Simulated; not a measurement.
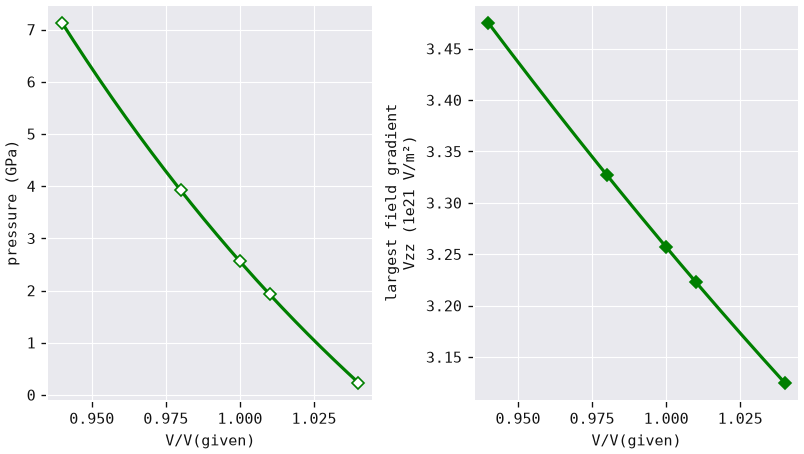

The figure shows the pressure and largest field gradient Vzz against V/V(given) for CdS, space group P6_3mc (No. 186).

Cell as given: a = 4.135 Å, b = 4.135 Å, c = 6.749 Å, α = 90.00°, β = 90.00°, γ = 120.00°; 4 atoms.

Method: periodic Kohn-Sham DFT of a crystal at fixed atoms, scaled to the stated factor times the given cell; pressure positive in compression. Level: PBE.

- method: all-electron PAW
- relativity: scalar
- k mesh: 7×7×4
- occupations: Fermi–Dirac
- smearing width: 0.01 eV
- nucleus: Gaussian

V(given) is 24.98 Å³/atom.

Q: What does the pressure do across the range?

A: It falls from 7.126 GPa at V/V(given) 0.94 to 0.234 GPa at 1.04.

Q: Read off the course of the largest field gradient Vzz.

A: It falls from 3.475 1e21 V/m² at V/V(given) 0.94 to 3.125 1e21 V/m² at 1.04.

Caveats: field gradient without spin-orbit coupling on heavy atoms; the volumes run don't bracket the minimum of the energy, so any equilibrium value is extrapolated; the atomic fractions, and in a volume scan the shape, are frozen while scaling, which makes layered, chain and framework solids too stiff.

Timing: 5 timed runs behind this (inputs of 4 atoms) took 12 to 33 s of wall time each (median 15 s), on one thread of Intel Xeon Platinum 8488C (Sapphire Rapids) or Intel Xeon at 2.6 GHz (Ice Lake). The hosts were shared with other jobs. The program was a development build.
